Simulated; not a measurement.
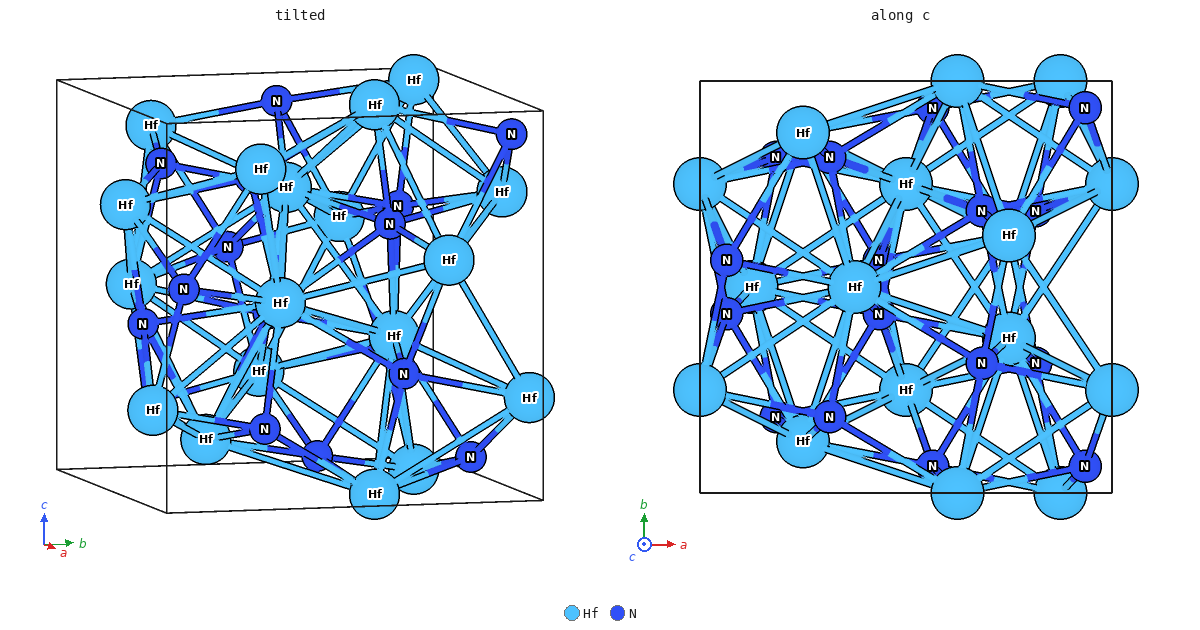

View slightly off an axis and along the c axis, drawn as a ball-and-stick model. The edges of the conventional unit cell are marked.

Hf3N4, space group I-43d (No. 220), a = 6.707 Å, b = 6.707 Å, c = 6.707 Å, α = 90.00°, β = 90.00°, γ = 90.00°. The model was built from a structure listed in the Materials Project. Earlier steps of the study, as a rule a relaxation of our own, may have changed the cell and positions, so they can lie some per cent off the listed ones. A calculation with the program used it as input.

This one geometry was computed with an electronic-structure code (DFT, plane waves, PAW) at five levels of theory: HSE06, PBE, PBE0, PBE with spin-orbit coupling and r2SCAN. It was relaxed beforehand with r2SCAN.

Q: Which level gives the highest pressure at this volume, and what does that say about its equilibrium volume?

A: Highest: PBE (4.4 GPa) and PBE with spin-orbit coupling (4.0 GPa), which points to the largest equilibrium volume. Lowest, with the smallest volume: HSE06 (-0.8 GPa) and PBE0 (-0.6 GPa). Levels within 0.5 GPa of each other can't be told apart.

Q: How does the band gap change with the level of theory?

A: PBE with spin-orbit coupling: a gap of 0.91 eV, direct; PBE: a gap of 1.01 eV, direct; r2SCAN: a gap of 1.36 eV, direct; HSE06: a gap of 1.95 eV, direct; PBE0: a gap of 2.64 eV, direct.

Q: Collect the results in a table.

A:
| level | cutoff (eV) | k-mesh of the run's cell | gap (eV) | pressure (GPa) |
| --- | --- | --- | --- | --- |
| HSE06 | 420 | 4×4×4 | 1.95 | -0.8 |
| PBE | 420 | 6×6×6 | 1.01 | 4.4 |
| PBE0 | 420 | 4×4×4 | 2.64 | -0.6 |
| PBE with spin-orbit coupling | 420 | 6×6×6 | 0.91 | 4.0 |
| r2SCAN | 500 | 6×6×6 | 1.36 | 0.0 |

Gaps are taken on the k-mesh, the band path or extra points of each run.

Run times: 5 timed runs behind this (inputs of 14 atoms) needed 5.6 s to 1.8 min of wall time each (median 11 s), on one NVIDIA H100 GPU, with 2 threads of AMD EPYC 7R13 (Zen 3). Of these: r2SCAN single point, 5.6 s; PBE band structure, 6.1 s; HSE06 single point, 1.7 min; PBE0 single point, 1.8 min. The times give a sense of scale, and aren't a controlled comparison. The hosts were shared, and the program was a development build.
